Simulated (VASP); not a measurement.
## GaP: single-point calculation (part 1 of 3)

System: GaP (F-43m, 36 atoms in the cell).
Method: Kohn-Sham DFT of a periodic cell, LDA, VASP PAW LDA potentials, recommended, no spin polarisation (VASP 6.6.1).

The structure derives from an entry of the Crystallography Open Database. It belongs to a series of runs on one base structure; here: grid = ENCUT=400 dk=0.45 cell=3x3x2 ISMEAR=0 SIGMA=0.2 LREAL=Auto EDIFF=1e-06.

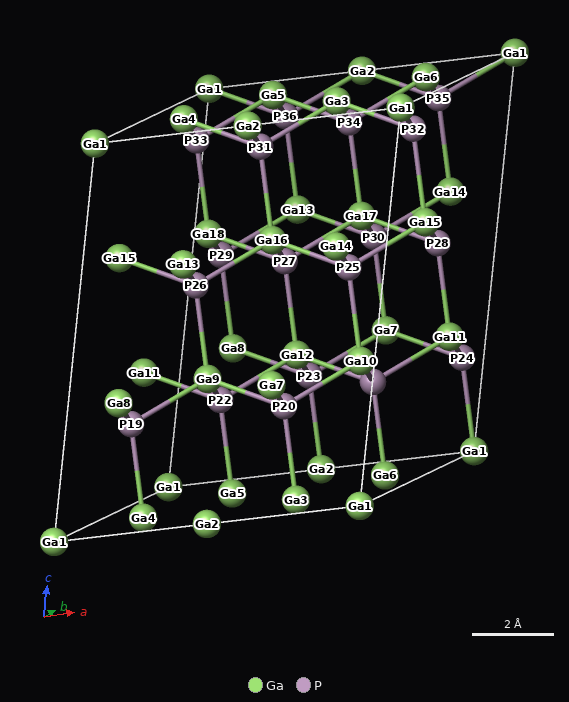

Figure 1. The input geometry (ball-and-stick view of the reduced cell, seen slightly off an axis; atoms are numbered from 1 in the order of the input). Near neighbours in the crystal (not all of them lie inside the picture): Ga has 4 P at 2.36 Å; P has 4 Ga at 2.36 Å.

**INCAR**
```
SYSTEM = GaP
  ALGO = Fast
  EDIFF = 1E-6
  ENCUT = 400
  GGA = CA
  ISIF = 2
  ISMEAR = 0
  LASPH = .True.
  LCHARG = .False.
  LREAL = Auto
  LWAVE = .False.
  NBANDS = 174
  NELM = 120
  PREC = Accurate
  SIGMA = 0.2
```

**KPOINTS**
```
k-points
0
Gamma
  2 2 3
  0 0 0
```

**POSCAR**
```
GaP
1.0
    0.0000000000      8.1757500000      8.1757500000
    8.1757500000      0.0000000000      8.1757500000
    5.4505000000      5.4505000000      0.0000000000
Ga P
18 18
Direct
    0.0000000000      0.0000000000      0.0000000000
    0.0000000000      0.0000000000      0.5000000000
    0.0000000000      0.3333333333      0.0000000000
    0.0000000000      0.3333333333      0.5000000000
    0.0000000000      0.6666666667      0.0000000000
    0.0000000000      0.6666666667      0.5000000000
    0.3333333333      0.0000000000      0.0000000000
    0.3333333333      0.0000000000      0.5000000000
    0.3333333333      0.3333333333      0.0000000000
    0.3333333333      0.3333333333      0.5000000000
    0.3333333333      0.6666666667      0.0000000000
    0.3333333333      0.6666666667      0.5000000000
    0.6666666667      0.0000000000      0.0000000000
    0.6666666667      0.0000000000      0.5000000000
    0.6666666667      0.3333333333      0.0000000000
    0.6666666667      0.3333333333      0.5000000000
    0.6666666667      0.6666666667      0.0000000000
    0.6666666667      0.6666666667      0.5000000000
    0.2500000000      0.2500000000      0.3750000000
    0.2500000000      0.2500000000      0.8750000000
    0.2500000000      0.5833333333      0.3750000000
    0.2500000000      0.5833333333      0.8750000000
    0.2500000000      0.9166666667      0.3750000000
    0.2500000000      0.9166666667      0.8750000000
    0.5833333333      0.2500000000      0.3750000000
    0.5833333333      0.2500000000      0.8750000000
    0.5833333333      0.5833333333      0.3750000000
    0.5833333333      0.5833333333      0.8750000000
    0.5833333333      0.9166666667      0.3750000000
    0.5833333333      0.9166666667      0.8750000000
    0.9166666667      0.2500000000      0.3750000000
    0.9166666667      0.2500000000      0.8750000000
    0.9166666667      0.5833333333      0.3750000000
    0.9166666667      0.5833333333      0.8750000000
    0.9166666667      0.9166666667      0.3750000000
    0.9166666667      0.9166666667      0.8750000000
```

Launch command:
```bash
cat potpaw_LDA.64/Ga_d/POTCAR potpaw_LDA.64/P/POTCAR > POTCAR
mpirun -np 1 vasp_std > vasp.out
```

**OSZICAR**
```
N       E                     dE             d eps       ncg     rms          rms(c)
DAV:   1     0.408633700336E+04    0.40863E+04   -0.11472E+05  2104   0.238E+03
DAV:   2     0.787648063927E+03   -0.32987E+04   -0.32565E+04  2184   0.707E+02
DAV:   3    -0.851181222865E+02   -0.87277E+03   -0.84542E+03  2464   0.235E+02
DAV:   4    -0.187084359506E+03   -0.10197E+03   -0.10089E+03  2488   0.748E+01
DAV:   5    -0.193245407085E+03   -0.61610E+01   -0.61372E+01  3088   0.200E+01    0.187E+01
RMM:   6    -0.188440844857E+03    0.48046E+01   -0.11103E+01  2749   0.913E+00    0.109E+01
RMM:   7    -0.187805752813E+03    0.63509E+00   -0.10745E+01  2684   0.479E+00    0.331E+00
RMM:   8    -0.187641895125E+03    0.16386E+00   -0.11234E+00  2636   0.344E+00    0.135E+00
RMM:   9    -0.187648157090E+03   -0.62620E-02   -0.33703E-01  2828   0.130E+00    0.374E-01
RMM:  10    -0.187655745757E+03   -0.75887E-02   -0.78000E-02  3428   0.642E-01    0.284E-01
RMM:  11    -0.187657608551E+03   -0.18628E-02   -0.23536E-02  2857   0.301E-01    0.149E-01
RMM:  12    -0.187658287079E+03   -0.67853E-03   -0.93011E-03  3427   0.163E-01    0.149E-01
RMM:  13    -0.187658761843E+03   -0.47476E-03   -0.43276E-03  3359   0.811E-02    0.208E-01
RMM:  14    -0.187658891630E+03   -0.12979E-03   -0.20479E-03  2888   0.565E-02    0.814E-02
RMM:  15    -0.187658986624E+03   -0.94994E-04   -0.11139E-03  2885   0.378E-02    0.358E-02
RMM:  16    -0.187659041114E+03   -0.54490E-04   -0.60065E-04  2530   0.196E-02    0.976E-03
RMM:  17    -0.187659074002E+03   -0.32888E-04   -0.34185E-04  2383   0.163E-02    0.141E-03
RMM:  18    -0.187659094365E+03   -0.20363E-04   -0.20435E-04  1869   0.974E-03    0.255E-03
RMM:  19    -0.187659106150E+03   -0.11785E-04   -0.11898E-04  1735   0.641E-03    0.243E-03
RMM:  20    -0.187659113872E+03   -0.77218E-05   -0.78095E-05  1624   0.450E-03    0.136E-03
RMM:  21    -0.187659118474E+03   -0.46020E-05   -0.46879E-05  1554   0.362E-03    0.181E-04
RMM:  22    -0.187659121776E+03   -0.33018E-05   -0.33150E-05  1480   0.270E-03    0.150E-04
RMM:  23    -0.187659123758E+03   -0.19827E-05   -0.20137E-05  1293   0.204E-03    0.169E-04
RMM:  24    -0.187659125242E+03   -0.14839E-05   -0.14907E-05   974   0.159E-03    0.116E-04
RMM:  25    -0.187659126164E+03   -0.92131E-06   -0.93133E-06   646   0.136E-03
   1 F= -.18765913E+03 E0= -.18765913E+03  d E =-.668731E-07
```

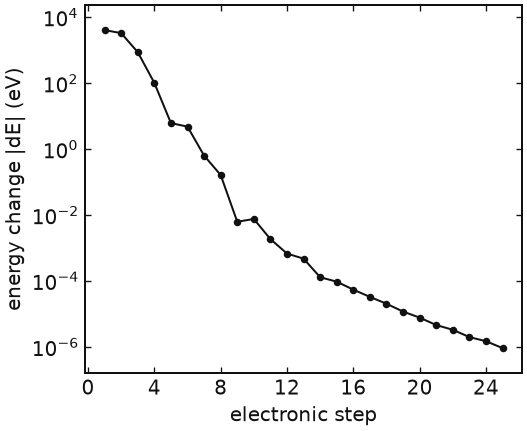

Figure 2. Convergence of the self-consistent field: energy change |dE| against the electronic step. It takes 25 electronic steps.

**Parts of OUTCAR**
```
SYSTEM = GaP
   EDIFF = 1E-6
   ENCUT = 400
   GGA = CA
   ISIF = 2
   ISMEAR = 0
   LASPH = .True.
   LREAL = Auto
   NELM = 120
   PREC = Accurate

 Found      6 irreducible k-points:

 Following reciprocal coordinates:
            Coordinates               Weight
  0.000000  0.000000  0.000000      1.000000
  0.500000  0.000000  0.000000      2.000000
  0.500000  0.500000  0.000000      1.000000
  0.000000  0.000000  0.333333      2.000000
  0.500000  0.000000  0.333333      4.000000
  0.500000  0.500000  0.333333      2.000000
   k-points           NKPTS =      6   k-points in BZ     NKDIM =      6   number of bands    NBANDS=    174
   number of dos      NEDOS =    301   number of ions     NIONS =     36
   total plane-waves  NPLWV = 320000
   dimension x,y,z NGX =    80 NGY =   80 NGZ =   50
   dimension x,y,z NGXF=   160 NGYF=  160 NGZF=  100
   ions per type =              18  18
   NGX,Y,Z   is equivalent  to a cutoff of  11.50, 11.50, 10.78 a.u.
   NGXF,Y,Z  is equivalent  to a cutoff of  23.01, 23.01, 21.57 a.u.
 SYSTEM =  GaP
   PREC   = accura    normal or accurate (medium, high low for compatibility)
   ISTART =      0    job   : 0-new  1-cont  2-samecut
   ICHARG =      2    charge: 1-file 2-atom 10-const
   ISPIN  =      1    spin polarized calculation?
   LNONCOLLINEAR =      F non collinear calculations
   LSORBIT =      F    spin-orbit coupling
   LASPH  =      T    aspherical Exc in radial PAW
   ENCUT  =  400.0 eV  29.40 Ry    5.42 a.u.  18.86 18.86 12.57*2*pi/ulx,y,z
   NELM   =    120;   NELMIN=  2; NELMDL= -5     # of ELM steps
   EDIFF  = 0.1E-05   stopping-criterion for ELM
   LREAL  =      T    real-space projection
   EDIFFG = 0.1E-04   stopping-criterion for IOM
   NSW    =      0    number of steps for IOM
   IBRION =     -1    ionic relax: 0-MD 1-quasi-New 2-CG
   NFREE  =      0    steps in history (QN), initial steepest desc. (CG)
   ISIF   =      2    stress and relaxation
   ISYM   =      2    0-nonsym 1-usesym 2-fastsym
   POTIM  = 0.5000    time-step for ionic-motion
   TEBEG  =    0.0;   TEEND  =   0.0 temperature during run
   PSTRESS=    0.0 pullay stress
   NELECT =     324.0000    total number of electrons
   NUPDOWN=      -1.0000    fix difference up-down
   EMIN   =  10.00;   EMAX   =-10.00  energy-range for DOS
   EFERMI =   0.00;   METHOD = LEGACY
   ISMEAR =     0;   SIGMA  =   0.20  broadening in eV -4-tet -1-fermi 0-gaus
   EFERMI_NEDOS =   21; number of points for ismear=-14 and -15
   IALGO  =     68    algorithm
   IMIX   =      4    mixing-type and parameters
     AMIX     =   0.40;   BMIX     =  1.00
     AMIX_MAG =   1.60;   BMIX_MAG =  1.00
  volume/ion in A,a.u.               =      20.24       136.59
  Fermi-wavevector in a.u.,A,eV,Ry     =   1.249538  2.361284 21.243377  1.561344
  Thomas-Fermi vector in A             =   2.383574
   LORBIT       =      0    0 simple, 1 ext, 2 COOP (PROOUT), +10 PAW based schemes
   GGA     = CA    functional components
   LHFCALC =     F    Hartree Fock is set to
   AEXX    =    0.0000 exact exchange contribution
   IVDW    =     0    specifies the selected vdW correction
   LEPSILON=     F    determine dielectric tensor
   LRPA    =     F    only Hartree local field effects (RPA)
 non-spin polarized calculation
 RMM-DIIS sequential band-by-band and
 Gauss-broadening in eV      SIGMA  =   0.20
  energy-cutoff  :      400.00
  volume of cell :      728.65
 maximum number of plane-waves:     13269
 NGX is ok and might be reduce to    80
   NGX = 37   NGY = 37   NGZ = 25

 number of electron     324.0000079 magnetization

 Free energy of the ion-electron system (eV)
  ---------------------------------------------------
  ext. energy  EPLUGINS =         0.00000000
  ---------------------------------------------------
  free energy    TOTEN  =      -187.65912616 eV

  energy without entropy =     -187.65912610  energy(sigma->0) =     -187.65912613

 E-fermi :   5.2512     XC(G=0): -10.1624     alpha+bet :-10.8569

 val. band max:        4.5120940350   @ k =   0.0000   0.0000   0.0000
 cond. band min:       6.0024480085   @ k =   0.5000   0.5000   0.0000
 fundamental gap:      1.4903539735
 Fermi energy:         5.2512296984

 k-point     1 :       0.0000    0.0000    0.0000
  band No.  band energies     occupation
      1     -10.2972      2.00000
      2     -10.2972      2.00000
      3     -10.2972      2.00000
      4     -10.2972      2.00000
      5     -10.2873      2.00000
      6     -10.2873      2.00000
      7     -10.2860      2.00000
      8     -10.2860      2.00000
      9     -10.2853      2.00000
     10     -10.2853      2.00000
     11     -10.2748      2.00000
     12     -10.2707      2.00000
     13     -10.2707      2.00000
     14     -10.2577      2.00000
     15     -10.2577      2.00000
     16     -10.2577      2.00000
     17     -10.2577      2.00000
     18     -10.1995      2.00000
     19     -10.1995      2.00000
     20     -10.1995      2.00000
     21     -10.1796      2.00000
     22     -10.1796      2.00000
     23     -10.1796      2.00000
     24     -10.1796      2.00000
     25     -10.1796      2.00000
     26     -10.1796      2.00000
     27     -10.1796      2.00000
     28     -10.1796      2.00000
     29     -10.1755      2.00000
     30     -10.1755      2.00000
     31     -10.1726      2.00000
     32     -10.1726      2.00000
     33     -10.1688      2.00000
     34     -10.1688      2.00000
     35     -10.1663      2.00000
     36     -10.1663      2.00000
     37     -10.1622      2.00000
     38     -10.1622      2.00000
     39     -10.1520      2.00000
     40     -10.1520      2.00000
     41     -10.1520      2.00000
     42     -10.1520      2.00000
     43     -10.1507      2.00000
     44     -10.1507      2.00000
     45     -10.1502      2.00000
     46     -10.1501      2.00000
     47     -10.1501      2.00000
     48     -10.1501      2.00000
     49     -10.1482      2.00000
     50     -10.1482      2.00000
     51     -10.1440      2.00000
     52     -10.1440      2.00000
     53     -10.1440      2.00000
     54     -10.1440      2.00000
     55     -10.1270      2.00000
     56     -10.1270      2.00000
     57     -10.1263      2.00000
     58     -10.1263      2.00000
     59     -10.1263      2.00000
     60     -10.1263      2.00000
     61     -10.1127      2.00000
     62     -10.1127      2.00000
     63     -10.1126      2.00000
     64     -10.1126      2.00000
     65     -10.1016      2.00000
     66     -10.1016      2.00000
     67     -10.1008      2.00000
     68     -10.1008      2.00000
     69     -10.0985      2.00000
     70     -10.0985      2.00000
     71     -10.0983      2.00000
     72     -10.0983      2.00000
     73     -10.0983      2.00000
     74     -10.0983      2.00000
     75     -10.0983      2.00000
     76     -10.0983      2.00000
     77     -10.0983      2.00000
     78     -10.0983      2.00000
     79     -10.0949      2.00000
     80     -10.0949      2.00000
     81     -10.0946      2.00000
     82     -10.0946      2.00000
     83     -10.0942      2.00000
     84     -10.0942      2.00000
     85     -10.0855      2.00000
     86     -10.0855      2.00000
     87     -10.0854      2.00000
     88     -10.0854      2.00000
     89     -10.0854      2.00000
     90     -10.0854      2.00000
     91      -7.9996      2.00000
     92      -6.6905      2.00000
     93      -6.6905      2.00000
     94      -6.6905      2.00000
     95      -6.6905      2.00000
     96      -6.2244      2.00000
     97      -6.2243      2.00000
     98      -6.0632      2.00000
     99      -6.0632      2.00000
    100      -5.9142      2.00000
    101      -5.3468      2.00000
    102      -5.3468      2.00000
    103      -5.3468      2.00000
    104      -5.3468      2.00000
    105      -5.2399      2.00000
    106      -5.2399      2.00000
    107      -5.2373      2.00000
    108      -5.2373      2.00000
    109      -2.2011      2.00000
    110      -1.9649      2.00000
    111      -1.9649      2.00000
    112      -1.9089      2.00000
    113      -1.9089      2.00000
    114      -1.8155      2.00000
    115      -1.8155      2.00000
    116      -1.8155      2.00000
    117      -1.8155      2.00000
    118      -1.3854      2.00000
    119      -1.3854      2.00000
    120      -0.7596      2.00000
    121      -0.7596      2.00000
    122      -0.7596      2.00000
    123      -0.7596      2.00000
    124      -0.5815      2.00000
    125      -0.5815      2.00000
    126       0.4067      2.00000
    127       0.4067      2.00000
    128       0.7669      2.00000
    129       0.7669      2.00000
    130       1.1528      2.00000
    131       1.1528      2.00000
    132       1.1528      2.00000
    133       1.1528      2.00000
    134       1.6696      2.00000
    135       1.6696      2.00000
    136       2.0012      2.00000
    137       2.0012      2.00000
    138       2.1083      2.00000
    139       2.1083      2.00000
    140       2.1083      2.00000
    141       2.1083      2.00000
    142       2.2627      2.00000
    143       2.2627      2.00000
    144       2.2627      2.00000
    145       2.2627      2.00000
    146       2.5437      2.00000
    147       2.5437      2.00000
    148       3.3160      2.00000
    149       3.3160      2.00000
    150       3.3819      2.00000
    151       3.3819      2.00000
    152       3.5942      2.00000
    153       3.5942      2.00000
    154       3.5942      2.00000
    155       3.5942      2.00000
    156       3.5942      2.00000
    157       3.5942      2.00000
    158       3.5942      2.00000
    159       3.5942      2.00000
    160       4.5121      2.00000
    161       4.5121      2.00000
    162       4.5121      2.00000
    163       6.0245      0.00000
    164       6.1201      0.00000
    165       6.1274      0.00000
    166       6.1753      0.00000
    167       6.2513      0.00000
    168       6.2537      0.00000
    169       6.2679      0.00000
    170       6.3029      0.00000
    171       6.4205      0.00000
    172       6.4215      0.00000
    173       6.4355      0.00000
    174       6.8080      0.00000

 k-point     2 :       0.5000    0.0000    0.0000
  band No.  band energies     occupation
      1     -10.3105      2.00000
      2     -10.2972      2.00000
      3     -10.2972      2.00000
      4     -10.2963      2.00000
      5     -10.2963      2.00000
      6     -10.2799      2.00000
      7     -10.2799      2.00000
      8     -10.2778      2.00000
      9     -10.2778      2.00000
     10     -10.2778      2.00000
     11     -10.2778      2.00000
     12     -10.2748      2.00000
     13     -10.2707      2.00000
     14     -10.2707      2.00000
     15     -10.2618      2.00000
     16     -10.2618      2.00000
     17     -10.2202      2.00000
     18     -10.2202      2.00000
     19     -10.1918      2.00000
     20     -10.1918      2.00000
     21     -10.1918      2.00000
     22     -10.1918      2.00000
     23     -10.1755      2.00000
     24     -10.1755      2.00000
     25     -10.1733      2.00000
     26     -10.1733      2.00000
     27     -10.1726      2.00000
     28     -10.1726      2.00000
     29     -10.1705      2.00000
     30     -10.1705      2.00000
     31     -10.1705      2.00000
     32     -10.1705      2.00000
     33     -10.1699      2.00000
     34     -10.1699      2.00000
     35     -10.1688      2.00000
     36     -10.1688      2.00000
     37     -10.1661      2.00000
     38     -10.1661      2.00000
     39     -10.1642      2.00000
     40     -10.1642      2.00000
     41     -10.1642      2.00000
     42     -10.1642      2.00000
     43     -10.1550      2.00000
     44     -10.1550      2.00000
     45     -10.1549      2.00000
     46     -10.1549      2.00000
     47     -10.1501      2.00000
     48     -10.1501      2.00000
     49     -10.1440      2.00000
     50     -10.1440      2.00000
     51     -10.1404      2.00000
     52     -10.1404      2.00000
     53     -10.1372      2.00000
     54     -10.1355      2.00000
     55     -10.1355      2.00000
     56     -10.1263      2.00000
     57     -10.1263      2.00000
     58     -10.1223      2.00000
     59     -10.1223      2.00000
     60     -10.1158      2.00000
     61     -10.1158      2.00000
     62     -10.1127      2.00000
     63     -10.1127      2.00000
     64     -10.1059      2.00000
     65     -10.1059      2.00000
     66     -10.1059      2.00000
     67     -10.1059      2.00000
     68     -10.1015      2.00000
     69     -10.1015      2.00000
     70     -10.1015      2.00000
     71     -10.1015      2.00000
     72     -10.1008      2.00000
     73     -10.1008      2.00000
     74     -10.0985      2.00000
     75     -10.0985      2.00000
     76     -10.0946      2.00000
```
